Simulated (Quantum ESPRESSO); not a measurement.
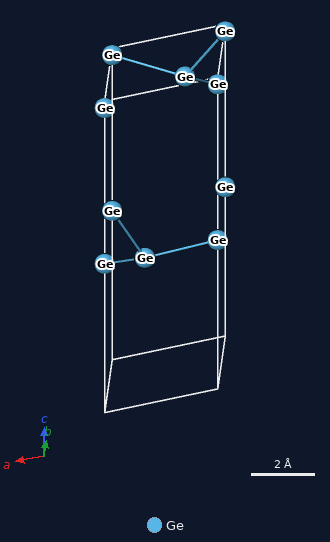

The structure as given in the input (ball-and-stick view of the cell of the calculation, seen at an oblique angle). An atom can appear more than once, as a periodic image.

Band-structure run, with input and output: Ge (part 1 of 4)

Ge (P6₃mc, 4 atoms in the cell), computed with Kohn-Sham DFT of a periodic cell, r2SCAN, SG15 PBE 1.2, no spin polarisation (Quantum ESPRESSO 7.5).

The structure derives from a Materials Project entry.

What the program printed:
```
This program is part of the open-source Quantum ESPRESSO suite
     for quantum simulation of materials; please cite
         "P. Giannozzi et al., J. Phys.:Condens. Matter 21 395502 (2009);
         "P. Giannozzi et al., J. Phys.:Condens. Matter 29 465901 (2017);
         "P. Giannozzi et al., J. Chem. Phys. 152 154105 (2020);
          URL
     in publications or presentations arising from this work. More details at

     IMPORTANT: XC functional enforced from input :
     Exchange-correlation= R2SCAN
                           (   0   0   0   0   0 497 498)
     Any further DFT definition will be discarded
     Please, verify this is what you really want

     K-points division:     npool     =       2
     Subspace diagonalization in iterative solution of the eigenvalue problem:
     a serial algorithm will be used

     G-vector sticks info
     --------------------
     sticks:   dense  smooth     PW     G-vecs:    dense   smooth      PW
     Sum        1135    1135    349                83457    83457   13921

     Using Slab Decomposition

     bravais-lattice index     =            0
     lattice parameter (alat)  =       8.0000  a.u.
     unit-cell volume          =    1054.0336 (a.u.)^3
     number of atoms/cell      =            4
     number of atomic types    =            1
     number of electrons       =        56.00
     number of Kohn-Sham states=           38
     kinetic-energy cutoff     =      70.0000  Ry
     charge density cutoff     =     280.0000  Ry
     scf convergence threshold =      1.0E-08
     mixing beta               =       0.5000
     number of iterations used =            8  plain     mixing
     Exchange-correlation= R2SCAN
                           (   0   0   0   0   0 497 498)

     celldm(1)=   8.000000  celldm(2)=   0.000000  celldm(3)=   0.000000
     celldm(4)=   0.000000  celldm(5)=   0.000000  celldm(6)=   0.000000

     crystal axes: (cart. coord. in units of alat)
               a(1) = (   0.956769   0.000000   0.000000 )
               a(2) = (  -0.478385   0.828587   0.000000 )
               a(3) = (   0.000000   0.000000   2.596805 )

     reciprocal axes: (cart. coord. in units 2 pi/alat)
               b(1) = (  1.045184  0.603437 -0.000000 )
               b(2) = (  0.000000  1.206874  0.000000 )
               b(3) = (  0.000000 -0.000000  0.385089 )

     PseudoPot. # 1 for Ge read from file:
     Ge_ONCV_PBE-1.2.upf
     Pseudo is Norm-conserving, Zval = 14.0
     Generated using ONCVPSP code by D. R. Hamann
     Using radial grid of  602 points,  6 beta functions with:
                l(1) =   0
                l(2) =   0
                l(3) =   1
                l(4) =   1
                l(5) =   2
                l(6) =   2

     atomic species   valence    mass     pseudopotential
     Ge               14.00    72.63000     Ge( 1.00)

     No symmetry found

   Cartesian axes

     site n.     atom                  positions (alat units)
         1        Ge     tau(   1) = (   0.4783847   0.2761955   1.0772792  )
         2        Ge     tau(   2) = (  -0.0000000   0.5523911   2.3756816  )
         3        Ge     tau(   3) = (   0.0000000   0.0000000   1.2398496  )
         4        Ge     tau(   4) = (   0.0000000   0.0000000   2.5382520  )

     number of k points=    98  Fermi-Dirac smearing, width (Ry)=  0.0037
                       cart. coord. in units 2pi/alat
        k(    1) = (   0.0000000   0.0000000   0.0000000), wk =   0.0104167
        k(    2) = (   0.0000000   0.0000000   0.1283629), wk =   0.0208333
        k(    3) = (   0.0000000   0.1508593   0.0000000), wk =   0.0208333
        k(    4) = (   0.0000000   0.1508593   0.1283629), wk =   0.0208333
        k(    5) = (   0.0000000   0.1508593  -0.1283629), wk =   0.0208333
        k(    6) = (   0.0000000   0.3017186   0.0000000), wk =   0.0208333
        k(    7) = (   0.0000000   0.3017186   0.1283629), wk =   0.0208333
        k(    8) = (   0.0000000   0.3017186  -0.1283629), wk =   0.0208333
        k(    9) = (   0.0000000   0.4525779   0.0000000), wk =   0.0208333
        k(   10) = (   0.0000000   0.4525779   0.1283629), wk =   0.0208333
        k(   11) = (   0.0000000   0.4525779  -0.1283629), wk =   0.0208333
        k(   12) = (   0.0000000  -0.6034372   0.0000000), wk =   0.0104167
        k(   13) = (   0.0000000  -0.6034372   0.1283629), wk =   0.0208333
        k(   14) = (   0.1306480   0.0754297   0.0000000), wk =   0.0208333
        k(   15) = (   0.1306480   0.0754297   0.1283629), wk =   0.0208333
        k(   16) = (   0.1306480   0.0754297  -0.1283629), wk =   0.0208333
        k(   17) = (   0.1306480   0.2262890   0.0000000), wk =   0.0208333
        k(   18) = (   0.1306480   0.2262890   0.1283629), wk =   0.0208333
        k(   19) = (   0.1306480   0.2262890  -0.1283629), wk =   0.0208333
        k(   20) = (   0.1306480   0.3771483   0.0000000), wk =   0.0208333
        k(   21) = (   0.1306480   0.3771483   0.1283629), wk =   0.0208333
        k(   22) = (   0.1306480   0.3771483  -0.1283629), wk =   0.0208333
        k(   23) = (   0.1306480   0.5280076   0.0000000), wk =   0.0208333
        k(   24) = (   0.1306480   0.5280076   0.1283629), wk =   0.0208333
        k(   25) = (   0.1306480   0.5280076  -0.1283629), wk =   0.0208333
        k(   26) = (   0.1306480  -0.5280076   0.0000000), wk =   0.0208333
        k(   27) = (   0.1306480  -0.5280076   0.1283629), wk =   0.0208333
        k(   28) = (   0.1306480  -0.5280076  -0.1283629), wk =   0.0208333
        k(   29) = (   0.1306480  -0.3771483   0.0000000), wk =   0.0208333
        k(   30) = (   0.1306480  -0.3771483   0.1283629), wk =   0.0208333
        k(   31) = (   0.1306480  -0.3771483  -0.1283629), wk =   0.0208333
        k(   32) = (   0.1306480  -0.2262890   0.0000000), wk =   0.0208333
        k(   33) = (   0.1306480  -0.2262890   0.1283629), wk =   0.0208333
        k(   34) = (   0.1306480  -0.2262890  -0.1283629), wk =   0.0208333
        k(   35) = (   0.1306480  -0.0754297   0.0000000), wk =   0.0208333
        k(   36) = (   0.1306480  -0.0754297   0.1283629), wk =   0.0208333
        k(   37) = (   0.1306480  -0.0754297  -0.1283629), wk =   0.0208333
        k(   38) = (   0.2612960   0.1508593   0.0000000), wk =   0.0208333
        k(   39) = (   0.2612960   0.1508593   0.1283629), wk =   0.0208333
        k(   40) = (   0.2612960   0.1508593  -0.1283629), wk =   0.0208333
        k(   41) = (   0.2612960   0.3017186   0.0000000), wk =   0.0208333
        k(   42) = (   0.2612960   0.3017186   0.1283629), wk =   0.0208333
        k(   43) = (   0.2612960   0.3017186  -0.1283629), wk =   0.0208333
        k(   44) = (   0.2612960   0.4525779   0.0000000), wk =   0.0208333
        k(   45) = (   0.2612960   0.4525779   0.1283629), wk =   0.0208333
        k(   46) = (   0.2612960   0.4525779  -0.1283629), wk =   0.0208333
        k(   47) = (   0.2612960   0.6034372   0.0000000), wk =   0.0208333
        k(   48) = (   0.2612960   0.6034372   0.1283629), wk =   0.0208333
        k(   49) = (   0.2612960   0.6034372  -0.1283629), wk =   0.0208333
        k(   50) = (   0.2612960  -0.4525779   0.0000000), wk =   0.0208333
        k(   51) = (   0.2612960  -0.4525779   0.1283629), wk =   0.0208333
        k(   52) = (   0.2612960  -0.4525779  -0.1283629), wk =   0.0208333
        k(   53) = (   0.2612960  -0.3017186   0.0000000), wk =   0.0208333
        k(   54) = (   0.2612960  -0.3017186   0.1283629), wk =   0.0208333
        k(   55) = (   0.2612960  -0.3017186  -0.1283629), wk =   0.0208333
        k(   56) = (   0.2612960  -0.1508593   0.0000000), wk =   0.0208333
        k(   57) = (   0.2612960  -0.1508593   0.1283629), wk =   0.0208333
        k(   58) = (   0.2612960  -0.1508593  -0.1283629), wk =   0.0208333
        k(   59) = (   0.2612960  -0.0000000   0.0000000), wk =   0.0208333
        k(   60) = (   0.2612960  -0.0000000   0.1283629), wk =   0.0208333
        k(   61) = (   0.2612960  -0.0000000  -0.1283629), wk =   0.0208333
        k(   62) = (   0.3919440   0.2262890   0.0000000), wk =   0.0208333
        k(   63) = (   0.3919440   0.2262890   0.1283629), wk =   0.0208333
        k(   64) = (   0.3919440   0.2262890  -0.1283629), wk =   0.0208333
        k(   65) = (   0.3919440   0.3771483   0.0000000), wk =   0.0208333
        k(   66) = (   0.3919440   0.3771483   0.1283629), wk =   0.0208333
        k(   67) = (   0.3919440   0.3771483  -0.1283629), wk =   0.0208333
        k(   68) = (   0.3919440   0.5280076   0.0000000), wk =   0.0208333
        k(   69) = (   0.3919440   0.5280076   0.1283629), wk =   0.0208333
        k(   70) = (   0.3919440   0.5280076  -0.1283629), wk =   0.0208333
        k(   71) = (   0.3919440   0.6788669   0.0000000), wk =   0.0208333
        k(   72) = (   0.3919440   0.6788669   0.1283629), wk =   0.0208333
        k(   73) = (   0.3919440   0.6788669  -0.1283629), wk =   0.0208333
        k(   74) = (   0.3919440  -0.3771483   0.0000000), wk =   0.0208333
        k(   75) = (   0.3919440  -0.3771483   0.1283629), wk =   0.0208333
        k(   76) = (   0.3919440  -0.3771483  -0.1283629), wk =   0.0208333
        k(   77) = (   0.3919440  -0.2262890   0.0000000), wk =   0.0208333
        k(   78) = (   0.3919440  -0.2262890   0.1283629), wk =   0.0208333
        k(   79) = (   0.3919440  -0.2262890  -0.1283629), wk =   0.0208333
        k(   80) = (   0.3919440  -0.0754297   0.0000000), wk =   0.0208333
        k(   81) = (   0.3919440  -0.0754297   0.1283629), wk =   0.0208333
        k(   82) = (   0.3919440  -0.0754297  -0.1283629), wk =   0.0208333
        k(   83) = (   0.3919440   0.0754297   0.0000000), wk =   0.0208333
        k(   84) = (   0.3919440   0.0754297   0.1283629), wk =   0.0208333
        k(   85) = (   0.3919440   0.0754297  -0.1283629), wk =   0.0208333
        k(   86) = (  -0.5225920  -0.3017186   0.0000000), wk =   0.0104167
        k(   87) = (  -0.5225920  -0.3017186   0.1283629), wk =   0.0208333
        k(   88) = (  -0.5225920  -0.1508593   0.0000000), wk =   0.0208333
        k(   89) = (  -0.5225920  -0.1508593   0.1283629), wk =   0.0208333
        k(   90) = (  -0.5225920  -0.1508593  -0.1283629), wk =   0.0208333
        k(   91) = (  -0.5225920   0.0000000   0.0000000), wk =   0.0208333
        k(   92) = (  -0.5225920   0.0000000   0.1283629), wk =   0.0208333
        k(   93) = (  -0.5225920   0.0000000  -0.1283629), wk =   0.0208333
        k(   94) = (  -0.5225920   0.1508593   0.0000000), wk =   0.0208333
        k(   95) = (  -0.5225920   0.1508593   0.1283629), wk =   0.0208333
        k(   96) = (  -0.5225920   0.1508593  -0.1283629), wk =   0.0208333
        k(   97) = (  -0.5225920  -0.9051558   0.0000000), wk =   0.0104167
        k(   98) = (  -0.5225920  -0.9051558   0.1283629), wk =   0.0208333

     Dense  grid:    83457 G-vectors     FFT dimensions: (  45,  45, 120)

     WARNING: libxc functional with ID  497 depends
      on external parameters: check the user_guide of
      QE if you need to modify them or to check their
      default values.

     WARNING: libxc functional with ID  498 depends
      on external parameters: check the user_guide of
      QE if you need to modify them or to check their
      default values.

     Initial potential from superposition of free atoms

     starting charge      55.7847, renormalised to      56.0000

     negative rho (up,down):  2.076E-07 0.000E+00
     Starting wfcs are random

     Self-consistent Calculation

     iteration #  1     ecut=    70.00 Ry     beta= 0.50
     Davidson diagonalization with overlap
     ethr =  1.00E-02,  avg # of iterations = 10.8

     total energy              =    -562.03257578 Ry
     estimated scf accuracy    <     190.98510239 Ry

     iteration #  2     ecut=    70.00 Ry     beta= 0.50
     Davidson diagonalization with overlap
     ethr =  1.00E-02,  avg # of iterations =  1.0

     total energy              =    -562.50910780 Ry
     estimated scf accuracy    <      56.97589551 Ry

     iteration #  3     ecut=    70.00 Ry     beta= 0.50
     Davidson diagonalization with overlap
     ethr =  1.00E-02,  avg # of iterations =  1.0

     total energy              =    -562.54440938 Ry
     estimated scf accuracy    <       0.34243286 Ry

     iteration #  4     ecut=    70.00 Ry     beta= 0.50
     Davidson diagonalization with overlap
     ethr =  6.11E-04,  avg # of iterations =  1.0

     total energy              =    -562.54745474 Ry
     estimated scf accuracy    <       0.02021107 Ry

     iteration #  5     ecut=    70.00 Ry     beta= 0.50
     Davidson diagonalization with overlap
     ethr =  3.61E-05,  avg # of iterations =  5.9

     total energy              =    -562.54824316 Ry
     estimated scf accuracy    <       0.00142006 Ry

     iteration #  6     ecut=    70.00 Ry     beta= 0.50
     Davidson diagonalization with overlap
     ethr =  2.54E-06,  avg # of iterations =  4.1

     total energy              =    -562.54851388 Ry
     estimated scf accuracy    <       0.00053244 Ry

     iteration #  7     ecut=    70.00 Ry     beta= 0.50
     Davidson diagonalization with overlap
     ethr =  9.51E-07,  avg # of iterations =  1.3

     total energy              =    -562.54856128 Ry
     estimated scf accuracy    <       0.00010014 Ry

     iteration #  8     ecut=    70.00 Ry     beta= 0.50
     Davidson diagonalization with overlap
     ethr =  1.79E-07,  avg # of iterations =  1.0

     total energy              =    -562.54856315 Ry
     estimated scf accuracy    <       0.00000678 Ry

     iteration #  9     ecut=    70.00 Ry     beta= 0.50
     Davidson diagonalization with overlap
     ethr =  1.21E-08,  avg # of iterations =  2.3

     total energy              =    -562.54856384 Ry
     estimated scf accuracy    <       0.00000019 Ry

     iteration # 10     ecut=    70.00 Ry     beta= 0.50
     Davidson diagonalization with overlap
     ethr =  3.44E-10,  avg # of iterations =  3.9

     total energy              =    -562.54856392 Ry
     estimated scf accuracy    <       0.00000111 Ry

     iteration # 11     ecut=    70.00 Ry     beta= 0.50
     Davidson diagonalization with overlap
     ethr =  3.44E-10,  avg # of iterations =  1.0

     End of self-consistent calculation

          k = 0.0000 0.0000 0.0000 ( 10441 PWs)   bands (ev):

   -20.2096 -20.2096 -20.2096 -20.2096 -20.1378 -20.1378 -20.1377 -20.1377
   -20.1302 -20.1301 -20.0547 -20.0547 -19.9284 -19.9284 -19.9284 -19.9284
   -19.9048 -19.9048 -19.9048 -19.9048  -7.7772  -7.7469   0.0680   0.4918
     3.5256   3.5256   3.5365   3.5365   4.4278   4.6423   5.9170   8.0237
     8.2029   8.2029   8.2344   8.2344  10.6766  11.0045

          k = 0.0000 0.0000 0.1284 ( 10405 PWs)   bands (ev):

   -20.2096 -20.2096 -20.2096 -20.2096 -20.1378 -20.1378 -20.1378 -20.1377
   -20.1302 -20.1302 -20.0547 -20.0547 -19.9284 -19.9284 -19.9284 -19.9284
   -19.9048 -19.9048 -19.9048 -19.9048  -7.7697  -7.7546   0.1654   0.3764
     3.5283   3.5283   3.5338   3.5338   4.4546   4.5479   6.4027   7.4070
     8.2106   8.2106   8.2263   8.2263  10.7922  10.9405

          k = 0.0000 0.1509 0.0000 ( 10433 PWs)   bands (ev):

   -20.2166 -20.2166 -20.2162 -20.2162 -20.1489 -20.1488 -20.1280 -20.1280
   -20.1145 -20.1145 -20.0460 -20.0460 -19.9485 -19.9485 -19.9481 -19.9480
   -19.8909 -19.8909 -19.8858 -19.8858  -7.6012  -7.5712  -0.0924   0.1739
     2.0952   2.3499   3.1897   3.2079   5.8485   5.9407   6.0152   7.6012
     8.1487   8.4234   8.8243   8.8611  10.6419  10.8186

          k = 0.0000 0.1509 0.1284 ( 10408 PWs)   bands (ev):

   -20.2166 -20.2166 -20.2162 -20.2162 -20.1489 -20.1489 -20.1280 -20.1280
   -20.1145 -20.1145 -20.0460 -20.0460 -19.9485 -19.9485 -19.9481 -19.9480
   -19.8909 -19.8909 -19.8858 -19.8858  -7.5938  -7.5788  -0.0263   0.1071
     2.1428   2.2671   3.1942   3.2033   5.8472   5.8583   6.4892   7.2783
     8.1546   8.2445   8.8334   8.8518  10.6260  10.6814

          k = 0.0000 0.1509-0.1284 ( 10408 PWs)   bands (ev):

   -20.2166 -20.2166 -20.2162 -20.2162 -20.1489 -20.1489 -20.1280 -20.1280
   -20.1145 -20.1145 -20.0460 -20.0460 -19.9485 -19.9485 -19.9481 -19.9480
   -19.8909 -19.8909 -19.8858 -19.8858  -7.5938  -7.5788  -0.0263   0.1071
     2.1428   2.2671   3.1942   3.2033   5.8471   5.8583   6.4892   7.2783
     8.1546   8.2445   8.8334   8.8518  10.6260  10.6814

          k = 0.0000 0.3017 0.0000 ( 10412 PWs)   bands (ev):
```

Run time: the r2SCAN band structure behind this (4 atoms in its input) needed 43 min on 2 MPI ranks of Arm Neoverse V1. The host was shared with other jobs, which can slow a run.
